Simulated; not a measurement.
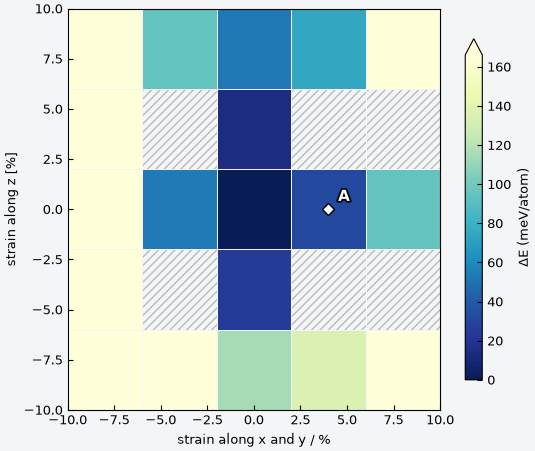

PbSe (Fm-3m, No. 225; 2 atoms in the cell). The cell is strained homogeneously, by one strain along x and y and another along z, with fractional coordinates fixed (x, y and z along the cube axes). The first coordinate is: strain along x and y; the second: strain along z. The grid has 5 × 5 points. At 6 points there is no value. Points are written as (first, second). All energies are given in meV/atom relative to the lowest grid point. The reference cell is the one listed in the database, not relaxed at this level. Method: DFT PBE+D3(BJ), scalar-relativistic, plane waves, PAW. Settings: cutoff 420 eV, k-mesh 10×10×10, gaussian smearing 0.03 eV, no spin polarisation.

The picture shows one coloured cell a grid point, one colour for all values above the top of the scale, hatched blanks where no value was computed, the point A.

Question: Which way does the force act at A, and how strong is it?

Answer: A, at (4 %, 0 %), is not a stationary point. The computed force is 14 meV/atom for each 1 % towards smaller values of strain along x and y and 0.29 meV/atom for each 1 % towards smaller values of strain along z.
